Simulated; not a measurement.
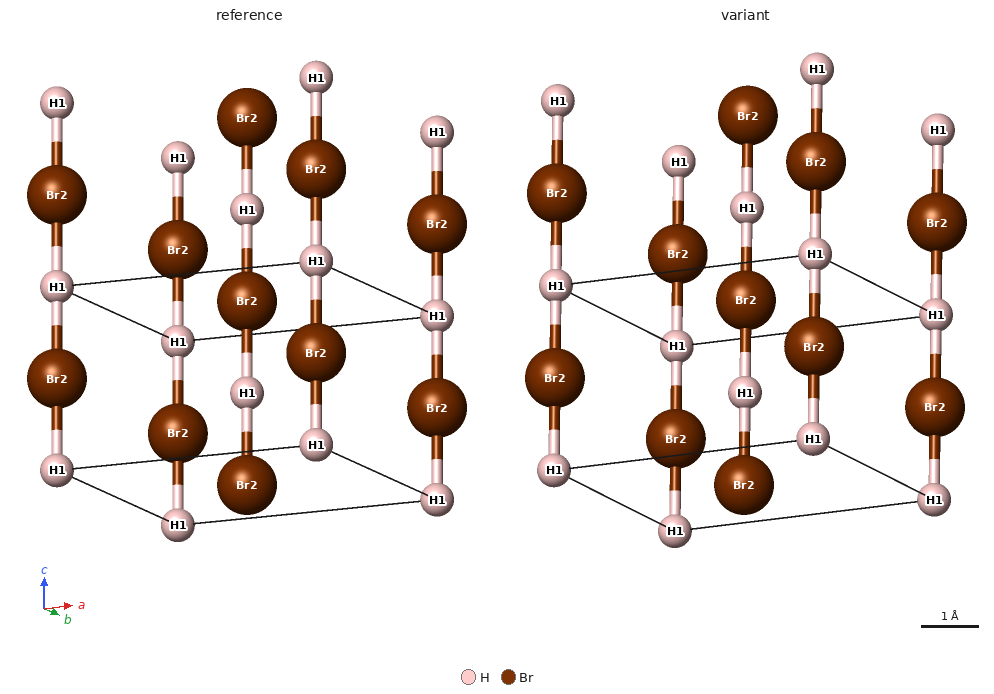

Left: a crystal of HBr (built on the measured structure type). Right: the same structure after one change, at the same scale. The picture is a ball-and-stick view of the conventional cell (2 times the calculation's cell), repeated 1 × 1 × 2 with one cell outlined, seen from a free direction. Lengths and directions refer to the drawn axes.

Level of theory: DFT, HSE06, plane waves, PAW. Set-up: plane-wave cutoff 420 eV; k-point mesh 6 × 6 × 6; occupations fixed; no spin polarisation.

What was changed?

The cell is strained by +3.0 % along [1 −1 2], −3.0 % along [1 −1 −2], none along the third axis (volume −0.1 %), the atoms keeping their fractional coordinates. No relaxation follows.

What does the change do?

The energy rises by 1.4 meV per atom. The pressure goes from 1.0 to 1.0 GPa. The principal stresses (compression positive) are 1.4 GPa along [2 −2 −1], 1.2 GPa along [1 1 0], 0.2 GPa roughly along c. All forces vanish by symmetry. The space group (tolerance 0.01 Å) goes from I4/mmm (No. 139) to C2/m (No. 12).

Timing: of two timed runs behind this (HSE06 single point; inputs of 2 atoms), the shorter needed 31 s of wall time and the longer 43 s, on 4 threads of Arm Neoverse V1. The hosts were shared, so the times are rough. The program was a development build.
